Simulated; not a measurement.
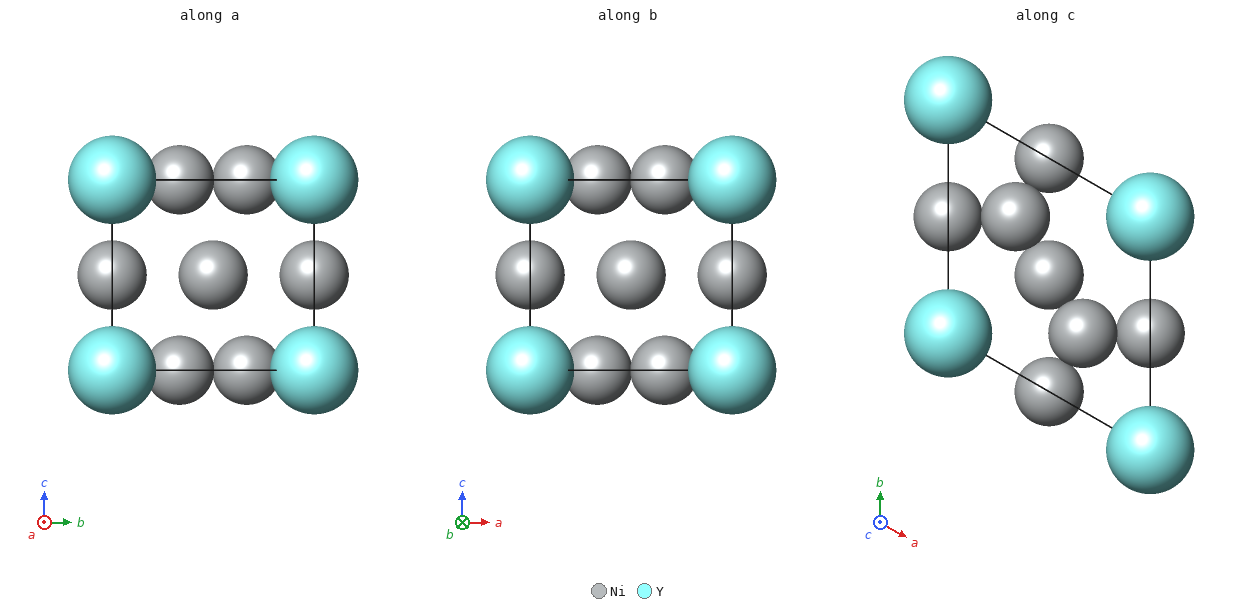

The crystal in a spheres-only representation, seen along the a axis, along the b axis and along the c axis. The frame is the conventional unit cell; atoms at its boundary are shown with their periodic copies.

The cell is given by a = 4.87 Å, b = 4.87 Å, c = 3.97 Å, α = 90.00°, β = 90.00°, γ = 120.00°.

The composition is YNi5.

Question: Determine the space group.

Answer: P6/mmm (No. 191), with Ni on 2c, Ni on 3g and Y on 1a.

Question: Structure type?

Answer: CaCu₅ type.

The initial geometry was a structure as deposited in the Crystallography Open Database. It went into a calculation with the program.

Time and hardware: the run behind this (6 atoms in its input) took 14 s of wall time on 2 threads of Arm Neoverse V2, with a peak memory of 0.52 GiB. The host was shared with other jobs. The program was a development build.
